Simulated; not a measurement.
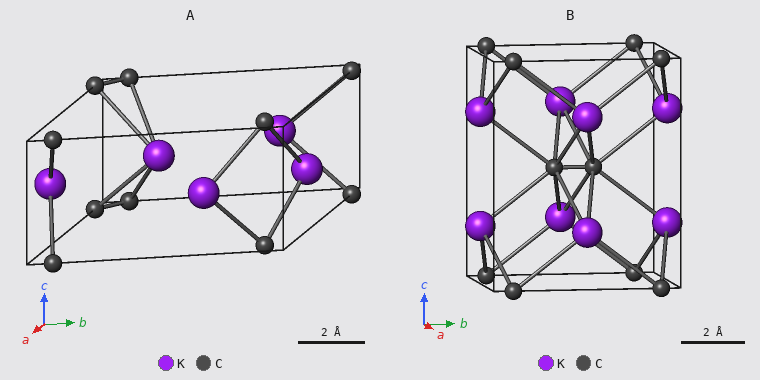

Two structures of KC, each relaxed to rest (conventional cells in solid outline, small ones repeated, not to one scale). Method: DFT PBE, scalar-relativistic, plane waves, PAW, without spin polarisation.

Question: Identify the two structures.

Answer: A: 6 atoms a cell on a primitive hexagonal lattice, P-62m. B: 8 atoms a cell on a body-centred orthorhombic lattice, Immm.

Question: Which structure is more stable?

Answer: B is lower, by 489 meV/atom at this level of theory (energies at zero smearing). Volumes: A 36.0, B 26.8 Å³/atom.

One or both may be structure types tried for this composition rather than known phases.

Of two timed runs behind this (PBE cell relaxation), the shorter needed 9.2 s of wall time and the longer 37 s, on 1 to 2 threads of Arm Neoverse V2 or Intel Xeon 6975P-C (Granite Rapids). Shared hosts; development build.
